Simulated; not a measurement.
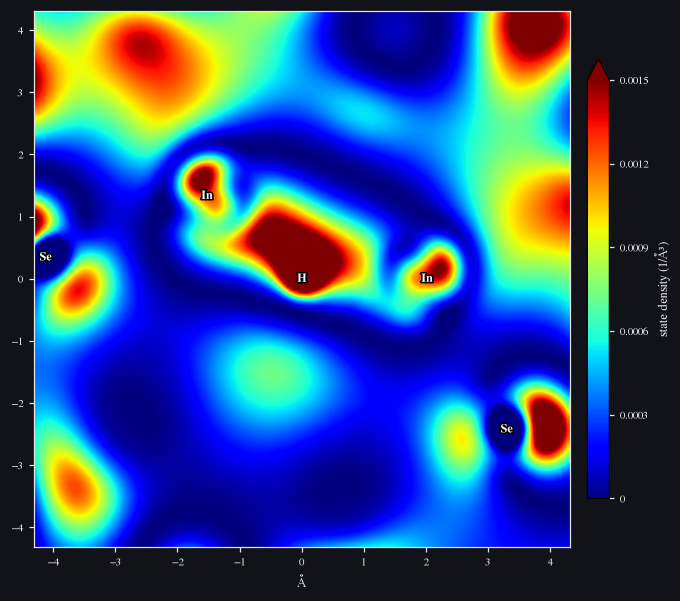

Figure 1: H on a selenium site in InSe (64-site supercell, relaxed). Density of the Kohn–Sham states between −0.11 and +0.11 eV from the Fermi level (set midway between the highest filled and lowest empty level), scaled to one electron: a map on a plane through the defect site (centre) and two of its neighbours; periodic copies of the defect may show near the edges.

Host space group C2/m; k mesh 1×1×1 (Γ alone, too coarse to place levels well against the band edges), Gaussian smearing of 0.05 eV; spin-polarised. The whole host distorts in the relaxation (its database cell isn't a minimum at this level), so more than the defect changes. The H atom has relaxed 1.1 Å away from where it was put; distances are from its end position. The defect started at one place with small seeded moments; other sites and spin states weren't tried.

Computed with an electronic-structure code, DFT PBE, scalar-relativistic, plane waves, PAW.

Core electrons are frozen (PAW), so the fields are smoothed inside the atomic spheres.

Describe this state.

The summed density of these states is partly localised: about 20 % of it stands above the even share that like atoms far from the site hold, and about 20 % lies on the four atoms within 2.9 Å of the site, out of 64. Shares are sums over atomic cells sized by the Bader volumes. Projected on a minimal set of atomic orbitals, a measure other than the cells, its character is In 5s (40 %), Se 4p (35 %) and In 5p (20 %). The window holds 2 spin-orbitals, partly filled. The perfect supercell's gap on this k mesh is 1.4 eV (semilocal functionals narrow gaps, and a coarse mesh can miss the band edges).

Run times: 69 s (state densities), 14 s (perfect supercell) and 2.2 min (neutral defect), on 8 threads of Arm Neoverse V2 (shared host).
